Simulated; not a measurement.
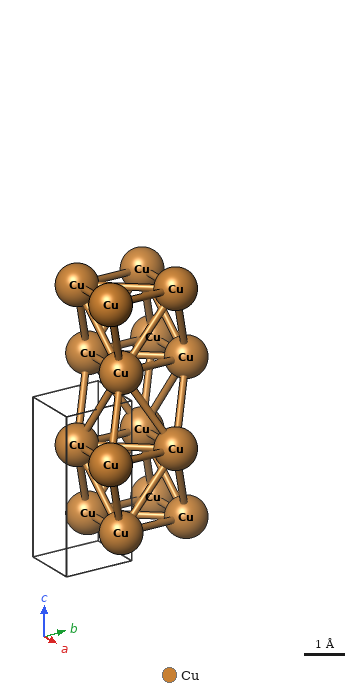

The starting point is a crystal of Cu (set up in P6_3/mmc). Style: ball-and-stick. Shown: the cell of the calculation, repeated 2 × 2 × 2 with one cell outlined, slightly off an axis.

Computed with DFT PBEsol, scalar-relativistic, plane waves, PAW. Set-up: plane-wave cutoff 420 eV; occupations gaussian; smearing width 0.1 eV; no spin polarisation. The k-mesh is chosen for each cell (18×18×10, 12×12×6).

The variant: Every copper atom is replaced by barium, which gives Ba. Cell and atoms are relaxed again (to zero pressure within 0.1 GPa, forces under 0.01 eV/Å).

Input
```yaml
crystal:
  lattice:
    - [4.3240562408, 0.0, 0.0]
    - [-2.1620281204, 3.7447425519, 0.0]
    - [0.0, 0.0, 7.1297059913]
  atoms:
    - { symbol: Ba, position: [0.3333333333, 0.6666666667, 0.25] }
    - { symbol: Ba, position: [0.6666666667, 0.3333333333, 0.75] }
basis:
  ecutwfc: 420
kpoints:
  mp_grid: { grid: [12, 12, 6] }
hamiltonian:
  xc: pbesol
scf:
  occupations: { method: gaussian, width: 0.1 }
output:
  forces: true
  stress: true
  eigenvalues: true
relax:
  adjacent_minimum: "off"
  f_tol: 0.01
  max_steps: 60
  cell: { stress_tol: 0.1 }
```

Command:
```bash
dft run input.yaml --threads 1 --pin off --max-ram 2560MiB --backend cpu --events-out ev --progress --plain --runs-dir out
```

### What is the effect?

The volume per atom goes from 11.32 to 57.77 Å³. The drawn cell changes as follows: a = b 2.521 → 4.329 Å (+71.8 %), c 4.117 → 7.118 Å (+72.9 %); the volume changes by +410.1 %. The space group stays P6_3/mmc (No. 194).

Drawn alike, the variant:

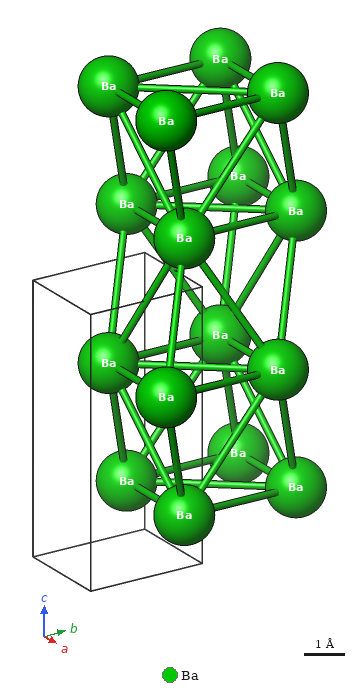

Time and hardware: of two of the runs behind this (PBEsol cell relaxation; inputs of 2 atoms), the shorter took 26 s of wall time and the longer 31 s, on one thread of AMD EPYC 7R43 (Zen 3) or Intel Xeon Platinum 8259CL (Skylake/Cascade Lake). The hosts were shared, so the times are rough. The program was a development build.
